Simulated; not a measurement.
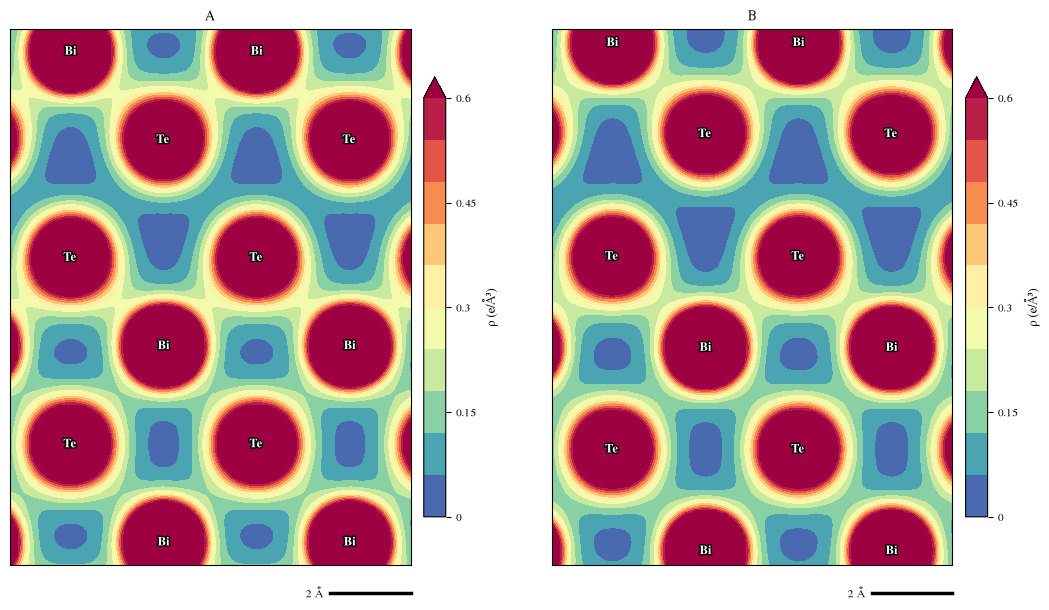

Bi₂Te₃. The valence charge density (pseudo) of two cells that differ in size and shape, on the (111) plane of each (indices in the axes of the calculation cell), at one length scale and on one colour scale; one has 37.3 and the other 39.2 Å³ an atom.

Space group R-3m.

These are results of DFT PBE, scalar-relativistic, plane waves, PAW, not measurements.

Core electrons are frozen (PAW), and the valence fields are smoothed inside the atomic spheres.

The larger cell:

```xyz
5
Lattice="4.6053 0.0000 0.0000 -2.3027 1.3294 10.6740 2.3027 -3.9883 0.0000" Properties=species:S:1:pos:R:3 pbc="T T T"
Bi    2.3027   -1.3294    2.1348
Bi    2.3027   -1.3294    8.5392
Te    0.0000    0.0000    0.0000
Te    0.0000    0.0000    6.7086
Te    4.6053   -2.6589    3.9654
```

The smaller cell: a = 4.605 Å, b = 10.508 Å, c = 4.605 Å, α = 102.66°, β = 60.00°, γ = 102.66°.

### Which panel shows the smaller cell, and what does the compression change?

Panel A is the smaller cell, by 5 % in volume. From the larger cell to the smaller, the shortest Bi–Te contact goes from 3.23 to 3.18 Å, and the density at its midpoint from 0.23 to 0.25 e/Å³; the pressure goes from −4.0 to −2.4 GPa.

Of two timed runs behind this (PBE single point; inputs of 5 atoms), the shorter took 30 s of wall time and the longer 33 s, on one thread of AMD EPYC 9R45 (Zen 5). Launch command: `dft run input.yaml --threads 1 --pin off --max-ram 2560MiB --backend cpu --events-out ev --progress --plain --runs-dir out`. The hosts were shared, and the program was a development build.
